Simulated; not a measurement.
A series of calculations on BAs

## 1. Vibrations

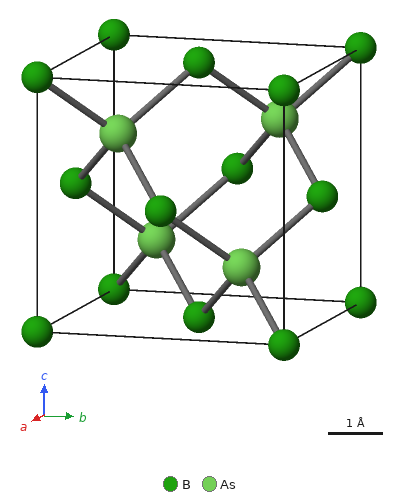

Normal modes of solid BAs at 1.02 times its rest volume, space group F-43m (No. 216), at the zone centre. Style: ball-and-stick. Shown: the conventional cell (4 times the calculation's cell), slightly off an axis. Lengths and directions refer to the drawn axes.

All numbers below come from DFT PBEsol, scalar-relativistic, plane waves, PAW.

Input
```yaml
crystal:
  lattice:
    - [0.0, 2.399726028, 2.399726028]
    - [2.399726028, 0.0, 2.399726028]
    - [2.399726028, 2.399726028, 0.0]
  atoms:
    - { symbol: B, position: [0.0, 0.0, 0.0] }
    - { symbol: As, position: [0.75, 0.75, 0.75] }
basis:
  ecutwfc: 420
kpoints:
  mp_grid: { grid: [10, 10, 10] }
hamiltonian:
  xc: pbesol
scf:
  occupations: { method: fixed }
output:
  eigenvalues: true
phonons:
  method: dfpt
  dielectric: true
  rigid_motions: translations
  eigenvectors: true
```

Run as
```bash
dft run input.yaml --threads 1 --pin off --max-ram 3072MiB --backend cpu --events-out ev --progress --plain --runs-dir out
```

Frequencies are those without the non-analytic (LO–TO) term.

Q: List the optical modes.

A: The calculation's cell holds 2 atoms, so there are 3 optical modes, in 1 level. The optical modes span T₂. No level is unstable.

| level | symmetry | frequency (cm⁻¹) | activity |
| --- | --- | --- | --- |
| 1 | T₂ | 677 | infrared- and Raman-active |

The displacement patterns (one member of each degenerate set):

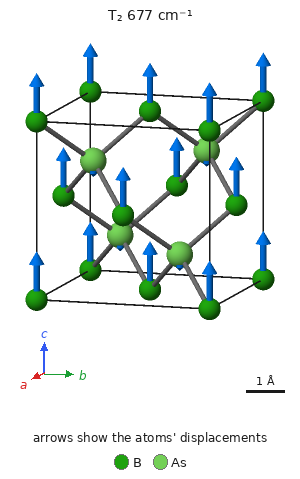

## 2. One mode

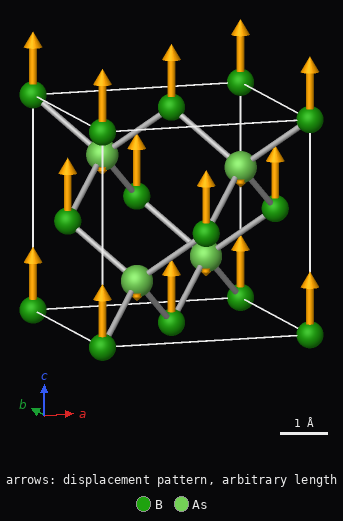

One vibrational mode of a crystal of BAs relaxed at 3 GPa at the zone centre. The orange arrows give the relative displacements of the atoms. The picture is a ball-and-stick view of the conventional cell (4 times the calculation's cell), seen slightly off an axis. Lengths and directions refer to the drawn axes.

Level of theory: DFT PBEsol, scalar-relativistic, plane waves, PAW.

Input file:
```yaml
crystal:
  lattice:
    - [0.0, 2.3677792448, 2.3677792448]
    - [2.3677792448, 0.0, 2.3677792448]
    - [2.3677792448, 2.3677792448, 0.0]
  atoms:
    - { symbol: B, position: [0.0, 0.0, 0.0] }
    - { symbol: As, position: [0.75, 0.75, 0.75] }
basis:
  ecutwfc: 420
kpoints:
  mp_grid: { grid: [10, 10, 10] }
hamiltonian:
  xc: pbesol
scf:
  occupations: { method: fixed }
output:
  eigenvalues: true
phonons:
  method: dfpt
  dielectric: true
  rigid_motions: translations
  eigenvectors: true
```

Command:
```bash
dft run input.yaml --threads 1 --pin off --max-ram 3072MiB --backend cpu --events-out ev --progress --plain --runs-dir out
```

Frequencies are those without the non-analytic (LO–TO) term.

Question: Give the symmetry, activity and frequency of this mode.

Answer: This is the T₂ mode (triply degenerate; one member of the set is drawn) at 705 cm⁻¹, the only optical level, infrared- and Raman-active by symmetry. The B sublattice moves against the As sublattice, along c; the kinetic energy is shared as B 87 %, As 13 %. Its infrared intensity is 2.2 (D/Å)²/amu for the set. The value is the transverse one; the longitudinal partner lies at 709 cm⁻¹.

## 3. One mode

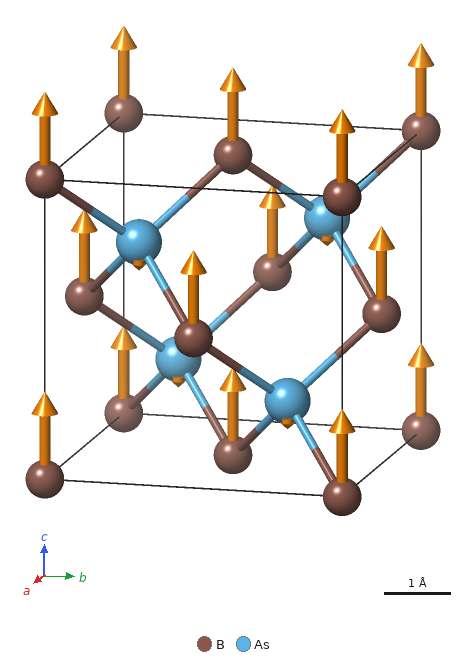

One vibrational mode of solid BAs relaxed at 8 GPa at the zone centre. The orange arrows give the relative displacements of the atoms. The picture is a ball-and-stick view of the conventional cell (4 times the calculation's cell), seen slightly off an axis. Lengths and directions refer to the drawn axes.

All numbers below come from DFT PBEsol, scalar-relativistic, plane waves, PAW.

The input:
```yaml
crystal:
  lattice:
    - [0.0, 2.3434970223, 2.3434970223]
    - [2.3434970223, 0.0, 2.3434970223]
    - [2.3434970223, 2.3434970223, 0.0]
  atoms:
    - { symbol: B, position: [0.0, 0.0, 0.0] }
    - { symbol: As, position: [0.75, 0.75, 0.75] }
basis:
  ecutwfc: 420
kpoints:
  mp_grid: { grid: [10, 10, 10] }
hamiltonian:
  xc: pbesol
scf:
  occupations: { method: fixed }
output:
  eigenvalues: true
phonons:
  method: dfpt
  dielectric: true
  rigid_motions: translations
  eigenvectors: true
```

Run as
```bash
dft run input.yaml --threads 1 --pin off --max-ram 3072MiB --backend cpu --events-out ev --progress --plain --runs-dir out
```

Frequencies are those without the non-analytic (LO–TO) term.

**What mode is this, and where does it lie in the spectrum?**

This is the T₂ mode (triply degenerate; one member of the set is drawn) at 90.1 meV, the only optical level, infrared- and Raman-active by symmetry. The B sublattice moves against the As sublattice, along c; the kinetic energy is shared as B 87 %, As 13 %. Its infrared intensity is 3 (D/Å)²/amu for the set. The value is the transverse one; the longitudinal partner lies at 733 cm⁻¹.

## 4. Softest mode

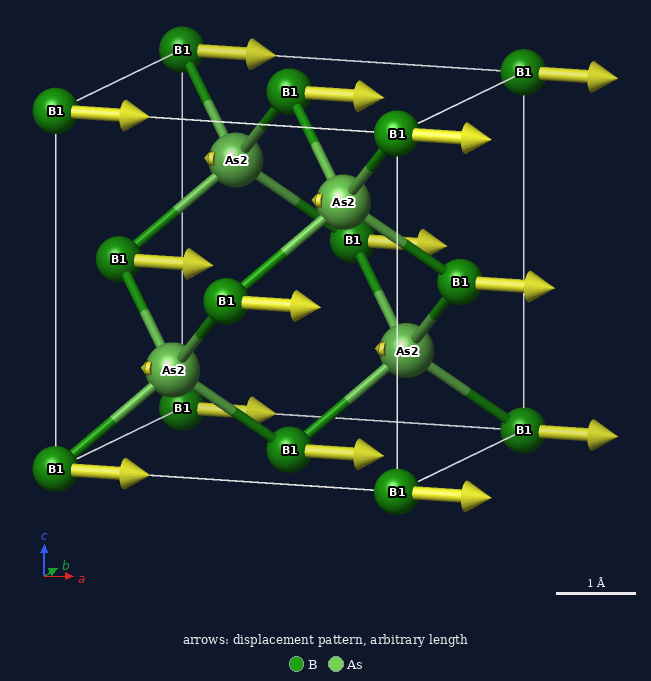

The lowest optical mode of a crystal of BAs relaxed at 15 GPa, space group F-43m (No. 216), at the zone centre. Displacements are drawn as yellow arrows; their common scale and sign are arbitrary. The picture is a ball-and-stick view of the conventional cell (4 times the calculation's cell), seen slightly off an axis. Lengths and directions refer to the drawn axes.

The calculation used DFT PBEsol, scalar-relativistic, plane waves, PAW.

The input:
```yaml
crystal:
  lattice:
    - [0.0, 2.3141226513, 2.3141226513]
    - [2.3141226513, 0.0, 2.3141226513]
    - [2.3141226513, 2.3141226513, 0.0]
  atoms:
    - { symbol: B, position: [0.0, 0.0, 0.0] }
    - { symbol: As, position: [0.75, 0.75, 0.75] }
basis:
  ecutwfc: 420
kpoints:
  mp_grid: { grid: [10, 10, 10] }
hamiltonian:
  xc: pbesol
scf:
  occupations: { method: fixed }
output:
  eigenvalues: true
phonons:
  method: dfpt
  dielectric: true
  rigid_motions: translations
  eigenvectors: true
```

Run as
```bash
dft run input.yaml --threads 1 --pin off --max-ram 3072MiB --backend cpu --events-out ev --progress --plain --runs-dir out
```

Frequencies are those without the non-analytic (LO–TO) term.

Q: Is this crystal at a minimum with respect to the drawn distortion?

A: Yes: this softest mode has a real frequency, and so have all others here. That speaks for this wave vector alone: the rest of the zone isn't judged here. This is the T₂ mode (triply degenerate; one member of the set is drawn) at 755 cm⁻¹, the only optical level, infrared- and Raman-active by symmetry. The B sublattice moves against the As sublattice, along a; the kinetic energy is shared as B 87 %, As 13 %. Its infrared intensity is 4.1 (D/Å)²/amu for the set. The value is the transverse one; the longitudinal partner lies at 763 cm⁻¹.

Time and hardware: 4 timed runs behind this (PBEsol phonon) needed 25 to 27 s of wall time each, on one thread of Intel Xeon 6975P-C (Granite Rapids). The hosts were shared, so the times are rough. The program was a development build.
